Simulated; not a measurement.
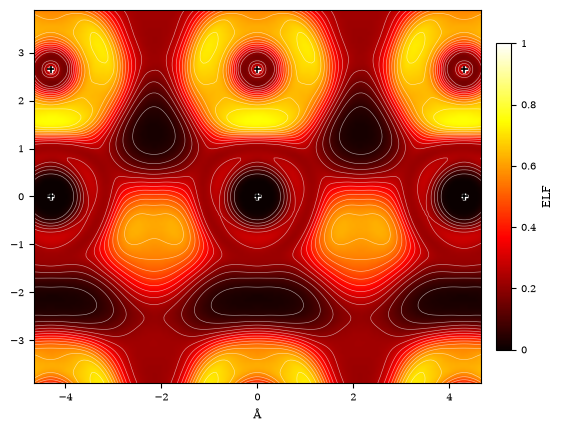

The electron localisation function on a plane through atoms (crosses mark nuclei in the plane).

Computed with Kohn-Sham DFT of a periodic cell, PBE, built-in PAW.

Candidates:
A. InAs, a = 4.31 Å, b = 4.31 Å, c = 7.09 Å, α = 90.00°, β = 90.00°, γ = 120.00°. Space group P6₃mc; a cell that goes back to a database of computed crystals (as listed there, or changed since), not necessarily the ambient phase.
B. GaAs, a = 3.99 Å, b = 3.99 Å, c = 6.59 Å, α = 90.00°, β = 90.00°, γ = 120.00°. Space group P6₃mc; a cell that goes back to a database of computed crystals (as listed there, or changed since), not necessarily the ambient phase; computed pressure about 3 GPa in this cell.

> Which system is this?

Candidate A: InAs on the (100) plane of the conventional cell, which holds In and As. In–As (2.65 Å): the ELF peaks at about 0.75 between the atoms.

Timing: two timed runs behind this (PBE single point; inputs of 4 atoms) needed 10 s of wall time each, on 2 threads of Intel Xeon at 2.5 GHz (Skylake/Cascade Lake). The hosts were shared, and the program was a development build.
